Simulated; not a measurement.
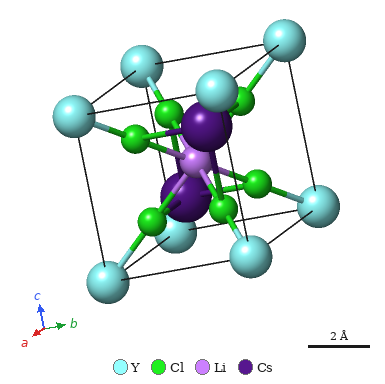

Ball-and-stick representation of a periodic structure, projected slightly off an axis. The simulation cell is drawn as a box.

```
CELL_PARAMETERS angstrom
0.00000 5.31407 5.31407
5.31407 0.00000 5.31407
5.31407 5.31407 0.00000
ATOMIC_POSITIONS crystal
Y 0.00000 0.00000 0.00000
Cl 0.74954 0.25046 0.25046
Cl 0.25046 0.74954 0.25046
Cl 0.25046 0.74954 0.74954
Cl 0.74954 0.25046 0.74954
Cl 0.25046 0.25046 0.74954
Cl 0.74954 0.74954 0.25046
Li 0.50000 0.50000 0.50000
Cs 0.25000 0.25000 0.25000
Cs 0.75000 0.75000 0.75000
```

Electronic-structure method: DFT, PAW plane waves, r2SCAN. Parameters: a cutoff energy of 500 eV, 4×4×4 k-points, Fermi-Dirac smearing of 0.1 eV, no spin polarisation.

> What charge does Bader's analysis assign to each element?

Cs +0.89 e; Li +0.93 e; Y +2.19 e; Cl -0.81 e. The transfer is large, as in an ionic solid.

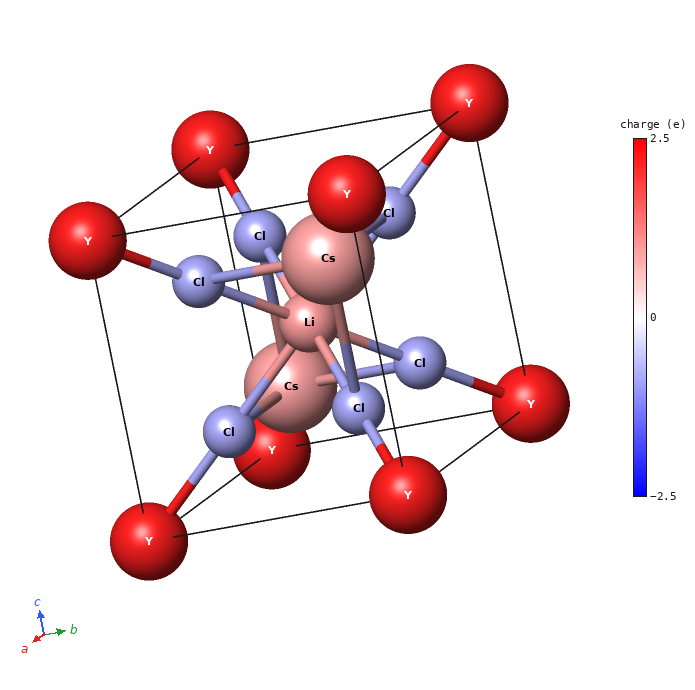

The atoms coloured by those charges.

About the cell: it is a structure as deposited in the Crystallography Open Database, scaled to 104.1 % of the listed volume, and it is unrelaxed. It was the input of a calculation with the program.

Timing: the run behind this (10 atoms in its input) needed 2 min on one thread (processor not recorded). The program was a development build.
